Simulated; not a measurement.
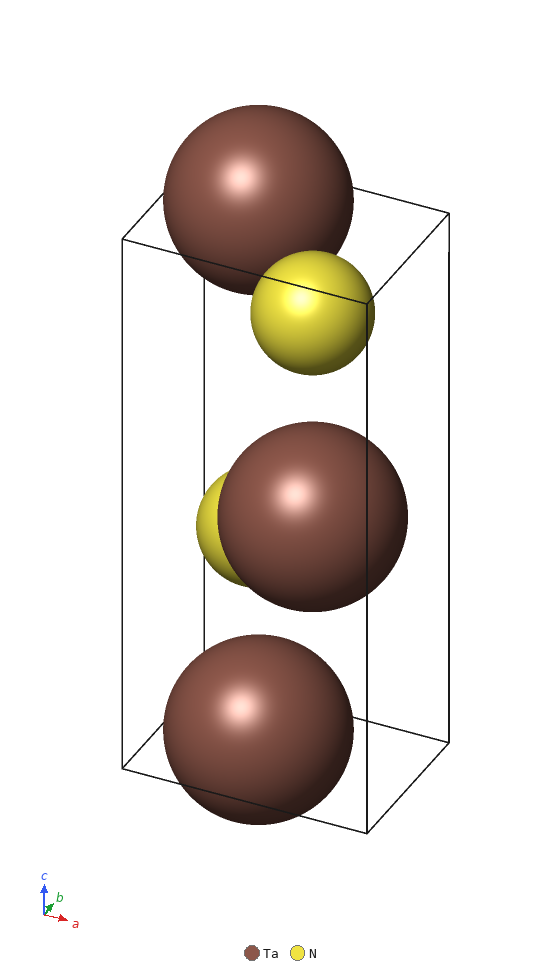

This spheres-only model is shown slightly off an axis. Atoms at the boundary of the simulation cell (the box) are drawn once for each face, edge or corner they touch.

```
CELL_PARAMETERS angstrom
3.06878 0.00000 0.00000
-1.53439 2.65764 0.00000
0.00000 0.00000 4.97042
ATOMIC_POSITIONS crystal
Ta 0.33333 0.66667 0.00000
Ta 0.66667 0.33333 0.50000
N 0.33333 0.66667 0.38500
N 0.66667 0.33333 0.88500
```

Setup: DFT, PAW plane waves, PBE; plane-wave cutoff 420 eV, Brillouin-zone sampling on a 13×13×7 mesh, Fermi-Dirac smearing of 0.1 eV, no spin polarisation. The pressure of the cell is 124 GPa.

Q: What charge does Bader's analysis assign to each element?

A: Ta +1.73 e; N -1.73 e.

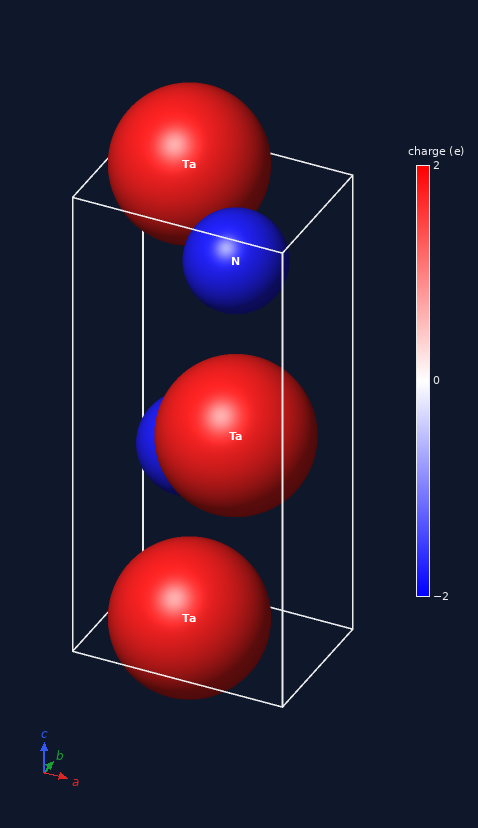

The atoms coloured by those charges.

The structure is a structure as deposited in the Crystallography Open Database, scaled to 101.9 % of the listed volume; no relaxation was done. It was run through an electronic-structure code as a DFT input.

At this level of theory the cell isn't at rest (compressed, at 124 GPa and force components up to 2.3 eV/Å), so its distances can differ from those at equilibrium, the more so the softer the solid.

Time and hardware: the run behind this (4 atoms in its input) took 74 s of wall time on one thread (processor not recorded). The program was a development build.
